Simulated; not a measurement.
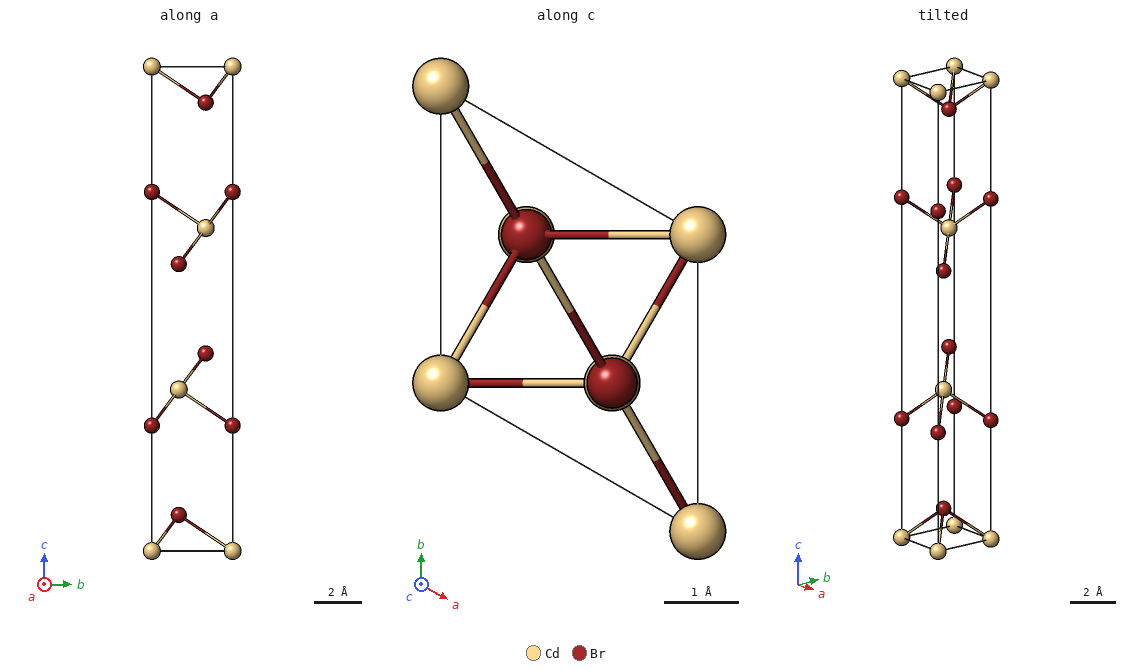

Drawn in the ball-and-stick manner and seen along the a axis, along the c axis and slightly off an axis. Atoms at the boundary of the conventional unit cell (the box) are drawn once for each face, edge or corner they touch.

- Chemical formula CdBr$_{2}$.
- The structure has R-3m (No. 166) symmetry and a rhombohedral (trigonal R) lattice.
- Structure type: cadmium chloride (CdCl₂) type.
- With Z = 3, the cell contains 3 Cd, 6 Br.
- The neighbours of Cd are six Br in an octahedral arrangement at about 2.8 Å. The Br atoms are each bonded to three Cd in a trigonal pyramidal arrangement at about 2.8 Å.
- The contacts within bonding distance build CdBr2 layers parallel to (001).

The cell started as a structure based on an entry of the Crystallography Open Database. It was relaxed at fixed volume with the program, DFT PBE, scalar-relativistic, plane waves, PAW.

Cost: the PBE fixed-volume relaxation behind this (3 atoms in its input) took 19 s on 2 threads of Intel Xeon Platinum 8488C (Sapphire Rapids), with a peak memory of 0.57 GiB. The host was shared, and the program was a development build.
